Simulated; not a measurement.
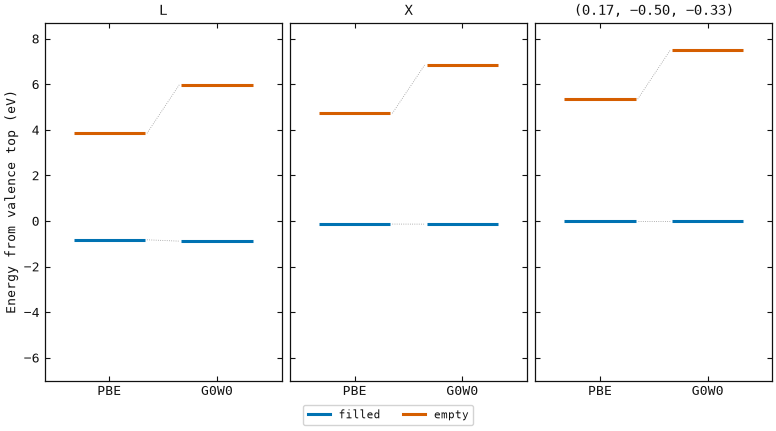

Levels at L, X and (0.17, −0.50, −0.33) in PBE and in G0W0, each set counted from its own valence top. Degenerate partners of corrected states are drawn at the same energy at named points, and can be missing at the others.

System: rocksalt NaH, space group Fm-3m, 2 atoms in the primitive cell, relaxed with r2SCAN; cubic a = 4.795 Å. Starting point: PBE, built-in PAW set, no spin polarisation, no spin-orbit coupling, 6×6×6 k mesh, 420 eV cutoff, fixed occupations. Many-body step: G0W0 with empty bands 62, screening cutoff 100 eV and frequency treatment contour deformation.

By how much does the gap open?

Over the k points that were corrected, the smallest gap goes from 3.85 eV in PBE ((0.17, −0.50, −0.33) to L) to 5.98 eV in G0W0 ((0.17, −0.50, −0.33) to L), a change of +2.13 eV (+55 %).

What are the quasiparticle weights at the band edges?

The quasiparticle weight (renormalisation factor) lies between 0.66 and 0.82 for the top filled and first empty levels.

Is the correction a rigid shift of the empty levels?

Counted from the valence top, the lowest empty level moves by +2.13 eV at L, +2.11 eV at X and +2.13 eV at (0.17, −0.50, −0.33); over the 10 points that were corrected the shifts run from +2.11 to +2.29 eV: a spread of 0.18 eV on a mean of 2.17 eV, so one scissor shift describes this level well. Only two empty levels a point were corrected, so a higher one could drop under them.

```
             k point  PBE direct gap (eV)  G0W0 direct gap (eV)
                   L                 4.67                  6.86
                   X                 4.86                  6.98
(0.17, −0.50, −0.33)                 5.35                  7.48
```

The k mesh is thin for GW. Bands, cutoffs and mesh are finite, so these values aren't at the basis limit.

Cost: a run of the calculation behind this (2 atoms in its input) took 5.1 s of wall time on one NVIDIA H100 GPU, with 2 threads of AMD EPYC 7R13 (Zen 3). The host was shared, so the time is rough. The program was a development build.
